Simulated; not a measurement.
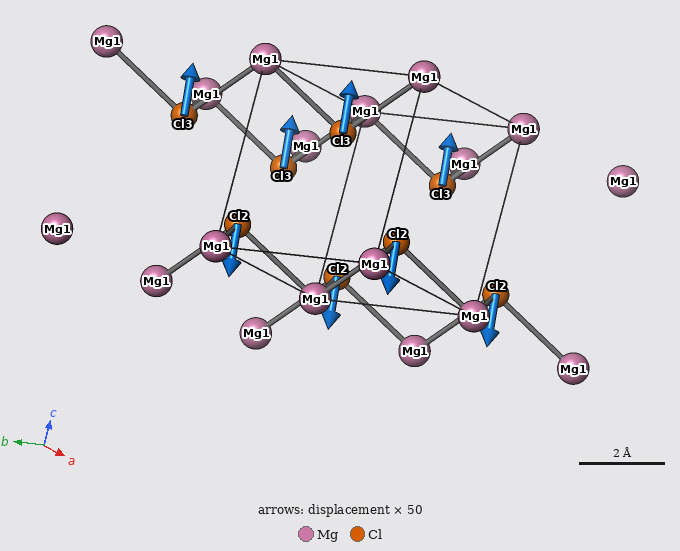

A relaxation of crystalline MgCl$_{2}$ (set up in R-3m). The starting structure is drawn; blue arrows show the displacements (the part carried along by the change of the cell is left out), magnified 50 times.

The picture is a ball-and-stick view of the cell of the calculation, repeated 2 × 2 × 1 with one cell outlined, seen from a free direction.

Case: film's bulk on the substrate's plane, third vector and atoms relaxed.

Level of theory: DFT PBE+D3(BJ), scalar-relativistic, plane waves, PAW.

Input file:
```yaml
crystal:
  lattice:
    - [3.8593851623, 0.0, 0.0]
    - [-1.9296925811, 3.3423255935, 0.0]
    - [1.9296925811, 1.1141085312, 5.4391742638]
  atoms:
    - { symbol: Mg, position: [0.0, 0.0, 0.0] }
    - { symbol: Cl, position: [0.5102661607, 0.2551330803, 0.234600759] }
    - { symbol: Cl, position: [0.4897338393, 0.7448669197, 0.765399241] }
basis:
  ecutwfc: 420
kpoints:
  mp_grid: { grid: [9, 9, 5] }
hamiltonian:
  xc: pbe
  dispersion: d3bj
scf:
  occupations: { method: gaussian, width: 0.02 }
output:
  forces: true
  stress: true
  eigenvalues: true
relax:
  adjacent_minimum: "off"
  f_tol: 0.01
  max_steps: 50
  cell: { fix: [a, b, gamma], stress_tol: 0.1 }
```

Question: Atoms of which element are displaced furthest, and by how much?

Answer: Chlorine: up to 0.027 Å, against 0.000 Å for magnesium.

Question: What happened in the run?

Answer: The largest moves relative to the cell, 0.027 Å, are those of Cl2 and Cl3. Cl3 goes along [−2 −1 3]. Mg stays in place. The volume changes by +2.9 %, with a = b unchanged at 3.859 Å, c 5.878 → 6.022 Å (+2.5 %), β 70.8° → 71.3°. Some distances before and after: Mg1–Cl2 2.568 → 2.573 Å. The space group stays R-3m (No. 166). After 3 accepted moves (4 points after the start) the energy has fallen by 3.8 meV per cell of the calculation. The largest force component goes from 0.002 to 0.00073 eV/Å. Pressure: −2.55 GPa at the start and −2.88 GPa at the end. The SCF was repeated once at an unchanged geometry on a basis and grid sized afresh for the cell, which shifted the energy by less than 0.05 meV per cell of the calculation at most.

The PBE+D3(BJ) cell relaxation behind this (3 atoms in its input) took 21 s of wall time on one thread (processor not recorded). The program was a development build.
